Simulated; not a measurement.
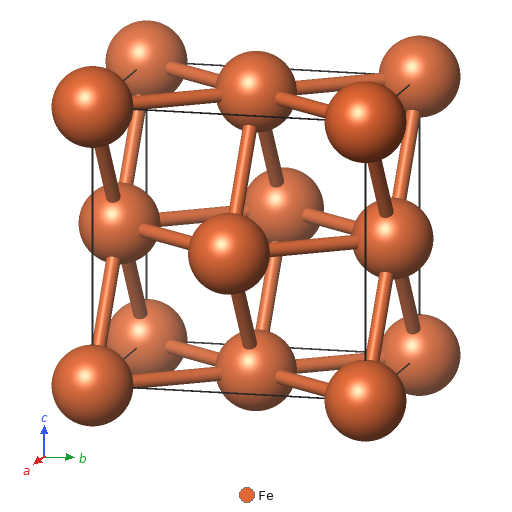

System: Fe, space group Fmmm (No. 69). The picture shows the conventional cell.

Starting cell:
```
CELL_PARAMETERS angstrom
0.00000 1.94174 1.96511
1.49844 0.00000 1.96511
1.49844 1.94174 0.00000
ATOMIC_POSITIONS crystal
Fe 0.00000 0.00000 0.00000
```

Method: periodic Kohn-Sham DFT of a crystal at fixed atoms, scaled to the stated factor times the given cell; pressure positive in compression. Level: LDA, collinear spin. The state reached is ferromagnetic.

| setting | value |
| --- | --- |
| method | frozen-core PAW |
| relativity | scalar |
| k mesh | 16×16×16 |
| occupations | Fermi–Dirac |
| smearing width | 0.05 eV |
| wave cutoff | 420 eV |
| PAW set | soft_2 |

V(given) is 11.44 Å³/atom.

What does the calculation give for the pressure and cell moment against V/V(given)? The V/V(given) takes the values 0.9400, 0.9405, 0.9800, 1.0000, 1.0100, 1.0200, 1.0400, 1.0600.

The pressure falls from −7.4 GPa at V/V(given) 0.9400 to −25.3 GPa at 1.0600. The cell moment rises from 2.029 μB at V/V(given) 0.9400 to 2.295 μB at 1.0600.

```json
{"V/V(given)": "0.9400", "pressure (GPa)": "-7.4", "cell moment (μB)": "2.029"}
{"V/V(given)": "0.9405", "pressure (GPa)": "-7.5", "cell moment (μB)": "2.030"}
{"V/V(given)": "0.9800", "pressure (GPa)": "-14.8", "cell moment (μB)": "2.133"}
{"V/V(given)": "1.0000", "pressure (GPa)": "-17.9", "cell moment (μB)": "2.178"}
{"V/V(given)": "1.0100", "pressure (GPa)": "-19.4", "cell moment (μB)": "2.198"}
{"V/V(given)": "1.0200", "pressure (GPa)": "-20.7", "cell moment (μB)": "2.218"}
{"V/V(given)": "1.0400", "pressure (GPa)": "-23.2", "cell moment (μB)": "2.256"}
{"V/V(given)": "1.0600", "pressure (GPa)": "-25.3", "cell moment (μB)": "2.295"}
```

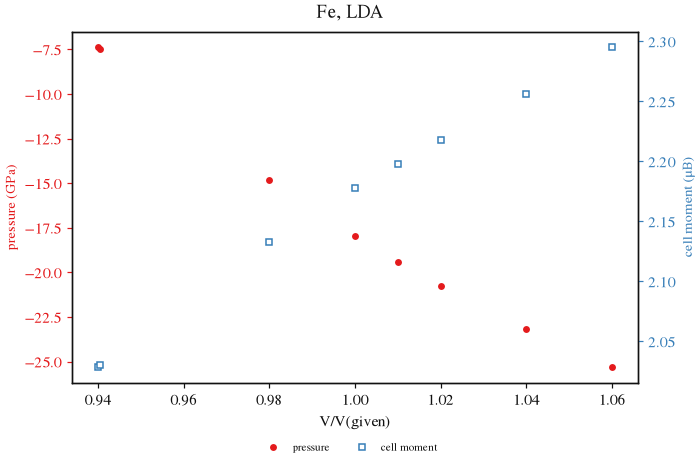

Caveats: PAW files made with PBE; no gap: field gradients move with the k mesh; the volumes run don't bracket the minimum of the energy, so any equilibrium value is extrapolated; the moment on Fe can depend on the start; the atomic fractions, and in a volume scan the shape, are frozen while scaling, which makes layered, chain and framework solids too stiff.

Timing: 8 timed runs behind this took 13 to 25 s of wall time each (median 18 s), on one thread of Arm Neoverse V1 or Intel Xeon Platinum 8488C (Sapphire Rapids). Launch command: `dft run input.yaml --threads 1 --pin off --max-ram 3072MiB --backend cpu --events-out ev --progress --plain --runs-dir out`. The hosts were shared, and the program was a development build.
